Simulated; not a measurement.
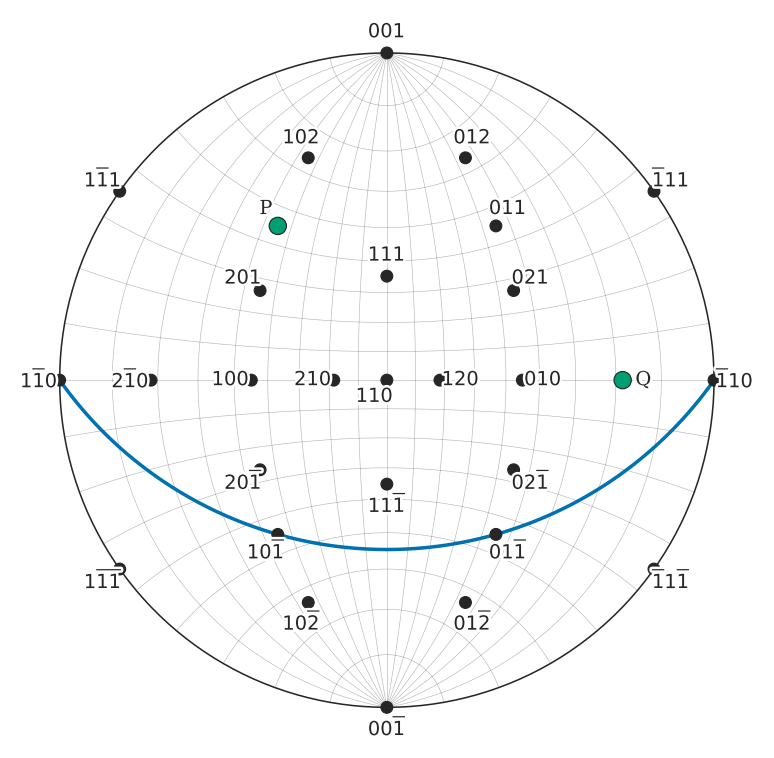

Stereographic projection of plane normals (upper hemisphere) centred on (1 1 0). Crystal: ZnO, a calculation's input that goes back to an entry of the Crystallography Open Database (an earlier step may have relaxed or displaced it). The drawing is computed from the coordinates (standard cell, symmetry found to 0.002 Å).

a = 4.629 Å, b = 4.629 Å, c = 4.629 Å, α = 90.00°, β = 90.00°, γ = 90.00°.

Index the poles marked P, Q.

Answer. P is (1 0 1), 60.0° from the centre; Q is (−1 2 0), 71.6° from the centre.

Which zone does the coloured great circle trace?

Answer. The zone [1 1 1]: its poles satisfy h + k + l = 0.

What is the angle between the normals of (1 0 −1) and (0 1 1), and what are their d_hkl = 1/|g|?

Answer. 120.0°; d = 3.273 Å and 3.273 Å.

Timing: the PBE single point behind this (16 atoms in its input) took 2.4 s of wall time on 4 threads (processor not recorded). The program was a development build.
